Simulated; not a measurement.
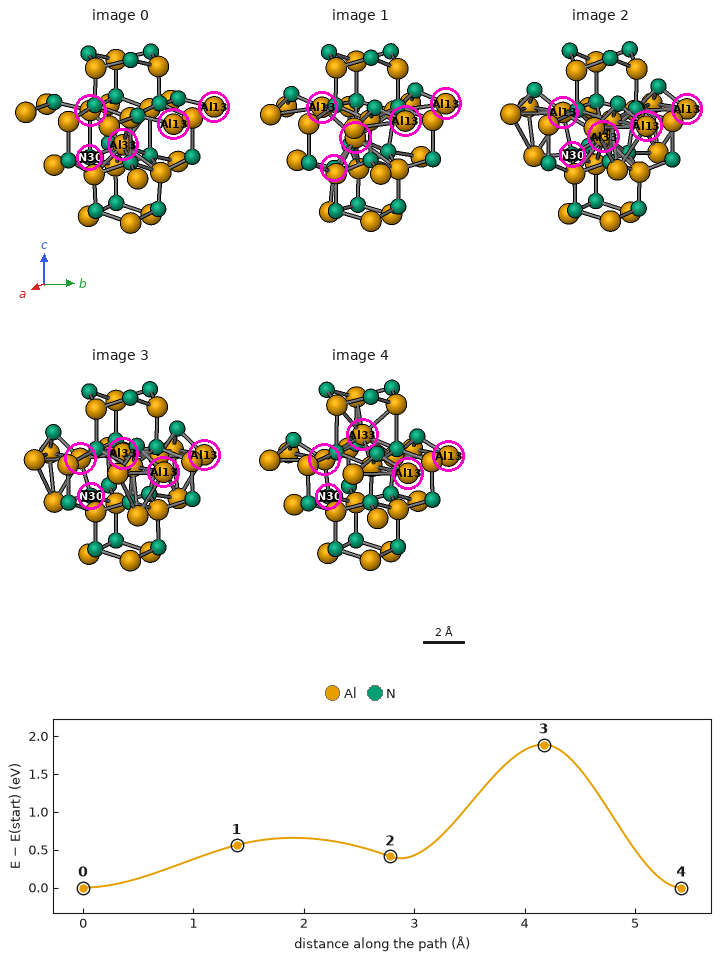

A nudged-elastic-band calculation for a defect cell of composition Al17N16 (33 atoms in the cell). Images are numbered from 0 (start) to 4 (end). A ball-and-stick model of the atoms within 4.9 Å of the middle of the path, seen slightly off an axis. The atoms that move most are ringed. Bonds to atoms that aren't drawn are left out.

The calculation used DFT PBE, scalar-relativistic, plane waves, PAW. Run with plane-wave cutoff 420 eV; k-point mesh 2 × 2 × 2; Gaussian smearing 0.02 eV; 3 movable images; climbing image.

Question: Describe the mechanism and the energy profile.

Answer: The barrier is about 1.89 eV in both directions, with image 3 at the top; the ends have the same energy. The profile has 2 maxima (images 1, 3) with a dip at image 2 (+0.41 eV), so the process runs in steps. The path has more than one stage, and so few images may leave a stage unresolved. An Al atom travels furthest, 2.51 Å from end to end, along +c, on a path that bends up to 0.57 Å away from the straight line. At the highest image its nearest neighbour (N) is 1.80 Å away, against 1.88 Å at the start, and the surrounding atoms stand up to 0.44 Å off the mean of their end positions. The band converged in 25 iterations. The largest component of the band force went from 11 to 0.044 eV/Å. The climbing image converged on the top of the path. Its curvatures weren't checked.

Limits of the set-up: the cell has an odd number of electrons but was run without spin polarisation; the k-point mesh may be coarse for a cell with partly filled bands; the periodic images lie only 6.3 Å apart, so the values are limited by the cell's size.

The run took 3.9 min on 4 threads of Intel(R) Xeon(R) Platinum 8375C CPU @ 2.90GHz (Ice Lake), on a shared host, peak memory 1.6 GiB.
